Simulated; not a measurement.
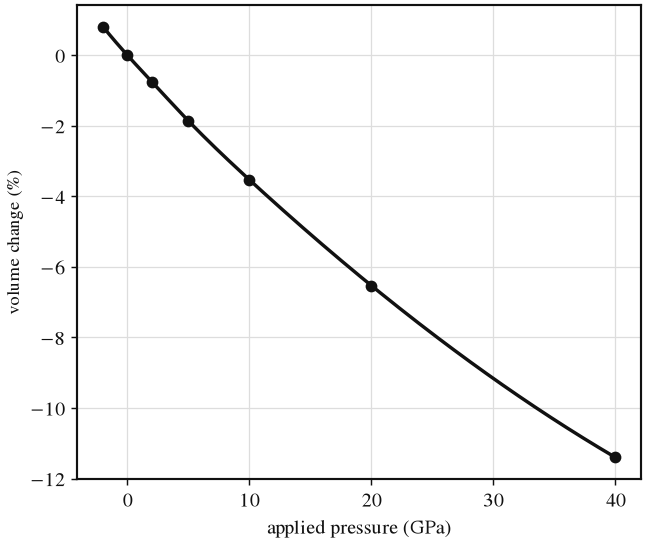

The figure shows the volume change against applied pressure for ZrO₂, space group Fm-3m (No. 225).

The given structure:
```yaml
crystal:
  lattice:
    - [0.00000, 2.54460, 2.54460]
    - [2.54460, 0.00000, 2.54460]
    - [2.54460, 2.54460, 0.00000]
  atoms:
    - { symbol: Zr, position: [0.00000, 0.00000, 0.00000] }
    - { symbol: O, position: [0.25000, 0.25000, 0.25000] }
    - { symbol: O, position: [0.75000, 0.75000, 0.75000] }
```

How it was computed, with an electronic-structure code: volume, enthalpy and cell of a crystal along a series of hydrostatic pressures at zero temperature, keeping its symmetry; changes are against the given cell; the k mesh follows the cell and the gap; plane waves with PAW datasets, Γ-centred k mesh; energies extrapolated to zero smearing. Level: r2SCAN, no spin polarisation.

wave cutoff 500 eV; occupations Gaussian; k mesh at zero pressure 8×8×8; smearing width at zero pressure 0.02 eV.

From this curve and the settings, what does the calculation give for the band gap, change of a and enthalpy change at the same points?

The band gap stays open and runs from 3.862 eV at applied pressure −2 GPa to 4.248 eV at 40 GPa. The change of a falls from 0.27 % at applied pressure −2 GPa to −3.95 % at 40 GPa. The enthalpy change rises from −0.14 eV/atom at applied pressure −2 GPa to 2.57 eV/atom at 40 GPa.

```json
{"applied pressure (GPa)": "-2", "band gap (eV)": "3.862", "change of a (%)": "0.27", "enthalpy change (eV/atom)": "-0.14"}
{"applied pressure (GPa)": "0", "band gap (eV)": "3.887", "change of a (%)": "0.00", "enthalpy change (eV/atom)": "0.00"}
{"applied pressure (GPa)": "2", "band gap (eV)": "3.910", "change of a (%)": "-0.25", "enthalpy change (eV/atom)": "0.14"}
{"applied pressure (GPa)": "5", "band gap (eV)": "3.945", "change of a (%)": "-0.62", "enthalpy change (eV/atom)": "0.34"}
{"applied pressure (GPa)": "10", "band gap (eV)": "3.998", "change of a (%)": "-1.19", "enthalpy change (eV/atom)": "0.67"}
{"applied pressure (GPa)": "20", "band gap (eV)": "4.093", "change of a (%)": "-2.23", "enthalpy change (eV/atom)": "1.32"}
{"applied pressure (GPa)": "40", "band gap (eV)": "4.248", "change of a (%)": "-3.95", "enthalpy change (eV/atom)": "2.57"}
```

Run times: 7 timed runs behind this (inputs of 3 atoms) took 5.5 to 9.9 s of wall time each (median 8.8 s), on one thread of Arm Neoverse V1 or Arm Neoverse V2. Of these: r2SCAN cell relaxation, 9.8 s. Launch command: `dft run input.yaml --threads 1 --pin off --max-ram 2560MiB --backend cpu --events-out ev --progress --plain --runs-dir out`. The hosts were shared, so the times are rough. The program was a development build.
